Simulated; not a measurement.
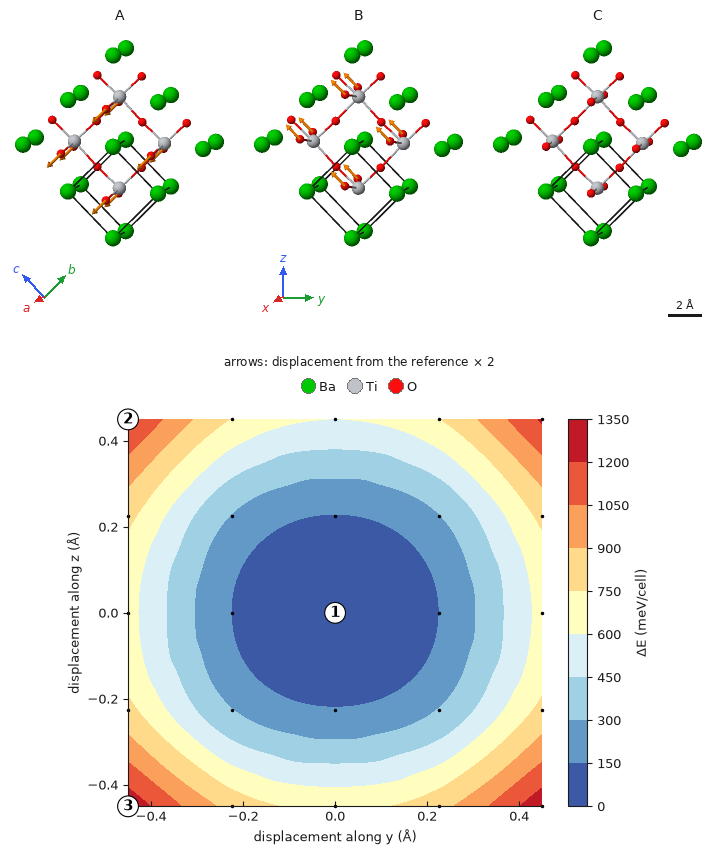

A scan of crystalline BaTiO3 (Amm2): an O atom (one in each cell of 5 atoms) is moved over the plane of the Cartesian directions y and z, all else fixed. The map is interpolated between the computed points (dots). The frames are shuffled; each belongs to one numbered point. Style: ball-and-stick. Shown: the cell of the calculation, repeated 1 × 2 × 2 with one cell outlined, nearly along the normal of the scanned plane, with a slight tilt. Orange arrows: displacements from the reference.

All numbers below come from an electronic-structure code, DFT r2SCAN+U, scalar-relativistic, plane waves, PAW. (plane-wave cutoff 500 eV; k-point mesh 6 × 6 × 6; occupations gaussian; smearing width 0.05 eV; U Ti 4.0 eV; no spin polarisation). Energies (free energies at the smearing named) are counted from the relaxed crystal.

Which frame belongs to which numbered point?

Answer. Point 1 is frame C, at (0.000, 0.000) and 0 meV/cell; 2 is frame B, at (−0.450, 0.450) and 1218 meV/cell; 3 is frame A, at (−0.450, −0.450) and 1302 meV/cell. In pairs of (displacement along y (Å); displacement along z (Å)): the lowest computed point lies at (0.000, 0.000) (0 meV/cell), the highest at (−0.450, −0.450), (0.450, −0.450) (1302 meV/cell).  Over the ranges scanned the energy rises by about as much along both axes.

Cost: 15 of the runs behind this (r2SCAN+U single point; inputs of 5 atoms) needed 5.1 to 63 s of wall time each (median 8.2 s), on 1 to 2 threads of AMD EPYC 9R45 (Zen 5) or Intel Xeon at 2.5 GHz (Skylake/Cascade Lake). Launch command of the longest: `dft run input.yaml --threads 1 --pin off --max-ram 2560MiB --backend cpu --events-out ev --progress --plain --runs-dir out`. The hosts were shared with other jobs. The program was a development build.
